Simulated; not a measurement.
Consider HW2O6 (distorted or defective cell).

```cif
data_structure
_symmetry_space_group_name_H-M 'P 1'
_symmetry_Int_Tables_number 1
_cell_length_a 5.3737
_cell_length_b 5.3737
_cell_length_c 5.3737
_cell_angle_alpha 60.000
_cell_angle_beta 60.000
_cell_angle_gamma 60.000
_cell_volume 109.72
loop_
_atom_site_label
_atom_site_type_symbol
_atom_site_fract_x
_atom_site_fract_y
_atom_site_fract_z
_atom_site_occupancy
W1 W 0.51776 0.47332 0.49839 1
W2 W 0.00161 0.98946 0.98224 1
O1 O 0.71131 0.27969 0.20316 1
O2 O 0.29684 0.69415 0.78869 1
O3 O 0.25694 0.23405 0.74385 1
O4 O 0.75615 0.73483 0.24306 1
O5 O 0.80516 0.18650 0.69484 1
O6 O 0.18445 0.80549 0.31555 1
H1 H 0.05312 0.93584 0.44688 1
```

Computed without spin polarisation; PAW files of the earlier set (soft_1).

Method: DFT PBEsol, scalar-relativistic, plane waves, PAW.

What can the converged valence pseudo-density and electron localisation function tell about the bonding?

O–H (0.99 Å): ρ is about 3.5 e/Å³ halfway; the ELF climbs to about 1 towards the hydrogen, as it does in any bond to H (an ordinary covalent bond to hydrogen).
W–O (1.87 Å): the density is about 1.2 e/Å³ at the midpoint; the ELF peaks at about 0.80 in the valence shell of O, 0.6 Å from its nucleus, and drops to about 0.25 between the two atoms.
W–O (1.96 Å): ρ is about 0.93 e/Å³ halfway; the ELF peaks at about 0.80 in the valence shell of O, 0.6 Å from its nucleus, and drops to about 0.20 between the two atoms.
W–O (2.04 Å): the density is about 0.77 e/Å³ at the midpoint; the ELF peaks at about 0.85 in the valence shell of O, 0.6 Å from its nucleus, and drops to about 0.20 between the two atoms.

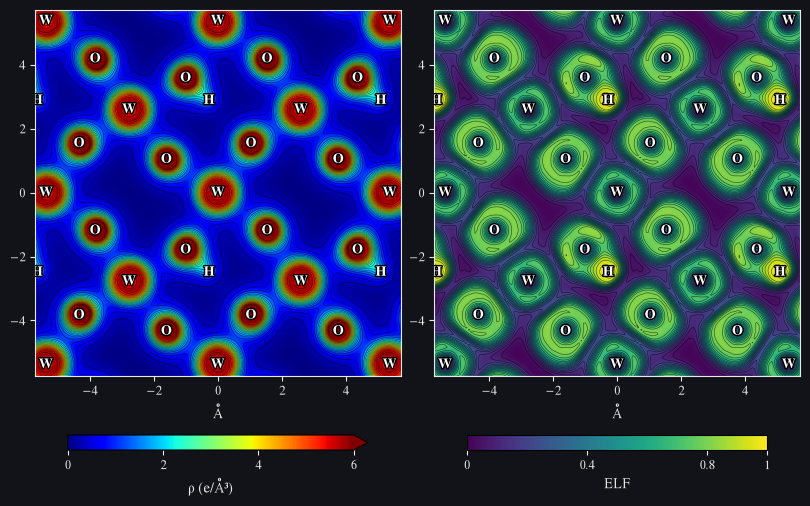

Computed valence pseudo-density and electron localisation function on the (110) plane of the calculation cell, in this order. 

Core electrons are frozen (PAW), and the valence fields are smoothed inside the atomic spheres.

Run time: the PBEsol relaxation behind this (9 atoms in its input) took 69 s on 4 threads of Arm Neoverse V2, with a peak memory of 0.55 GiB. Launch command: `dft run input.yaml --threads 4 --pin off --max-ram 8192MiB --backend cpu --events-out ev --progress --plain --runs-dir out`. The host was shared with other jobs. The program was a development build.
